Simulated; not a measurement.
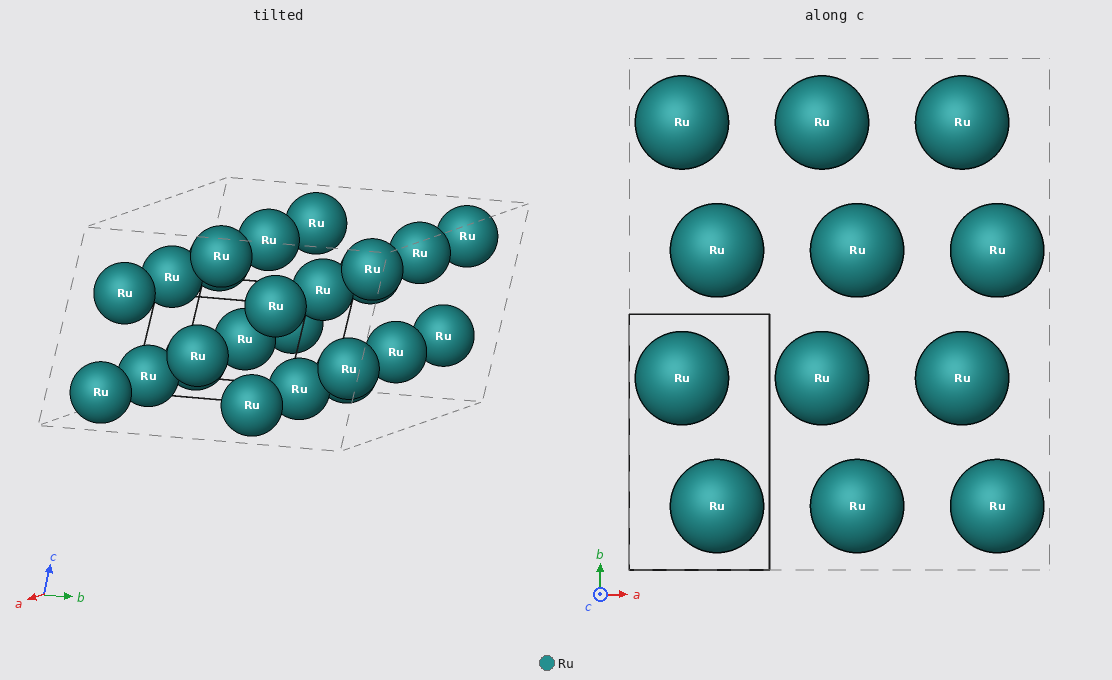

The image is a spheres-only drawing of a crystal, viewed slightly off an axis and along the c axis. A block of 3×2×2 cells is shown, with one conventional unit cell in solid outline. Cell: a = 2.690 Å, b = 4.252 Å, c = 2.690 Å, α = 90.00°, β = 120.00°, γ = 90.00°.

State composition, symmetry and coordination.

- The element is ruthenium.
- It is primitive monoclinic, space group P2_1/m (No. 11).
- The cell holds two atoms.
- Ru is linked to twelve Ru in a distorted anticuboctahedral arrangement at about 2.6 to 2.8 Å.

The structure comes from a structure as deposited in the Crystallography Open Database. The cell was then strained or its atoms displaced on purpose. The program was used for an electronic-structure calculation on it.

At this level of theory the cell isn't at rest (force components up to 1.1 eV/Å), so its distances can differ from those at equilibrium, the more so the softer the solid.

Cost: the PBEsol single point behind this (2 atoms in its input) took 60 s of wall time on 2 threads of AMD EPYC (Zen 3), with a peak memory of 1.2 GiB. The host was shared with other jobs. The program was a development build.
